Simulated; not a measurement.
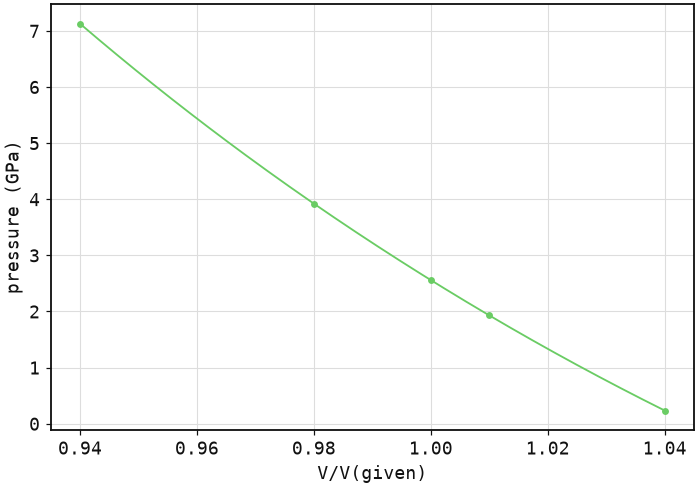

The figure shows the pressure against V/V(given).

Calculation: periodic Kohn-Sham DFT of a crystal at fixed atoms, scaled to the stated factor times the given cell; pressure positive in compression, energy less spherical unpolarised free atoms. Level: PBE.

Q: For which of these solids was it computed?
A. TaN, P6/mmm (No. 191), 11.3 Å³/atom
B. CdS, P6_3mc (No. 186), 25.0 Å³/atom
C. MoS₂, P6_3/mmc (No. 194), 17.7 Å³/atom

A: B, CdS: pressure from 0.234 GPa to 7.126 GPa. The others give: MoS₂, pressure from 2.6 GPa to 21.2 GPa; TaN, pressure from −7.2 GPa to 25.5 GPa.

For CdS, limits of the calculation: field gradient without spin-orbit coupling on heavy atoms; the volumes run don't bracket the minimum of the energy, so any equilibrium value is extrapolated; the atomic fractions, and in a volume scan the shape, are frozen while scaling, which makes layered, chain and framework solids too stiff.

For MoS₂, limits of the calculation: field gradient without spin-orbit coupling on heavy atoms; the volumes run don't bracket the minimum of the energy, so any equilibrium value is extrapolated; the atomic fractions, and in a volume scan the shape, are frozen while scaling, which makes layered, chain and framework solids too stiff.

For TaN, limits of the calculation: field gradient without spin-orbit coupling on heavy atoms; no gap: field gradients move with the k mesh; no spin-orbit coupling on heavy atoms; the atomic fractions, and in a volume scan the shape, are frozen while scaling, which makes layered, chain and framework solids too stiff.

Timing: 13 timed runs behind this (inputs of 4 to 6 atoms) needed 8.3 to 33 s of wall time each (median 15 s), on 1 to 2 threads of various Arm Neoverse and Intel Xeon processors. Launch command of the longest: `dft run input.yaml --threads 1 --pin off --max-ram 4096MiB --backend cpu --events-out ev --progress --plain --runs-dir out`. The hosts were shared, and the program was a development build.
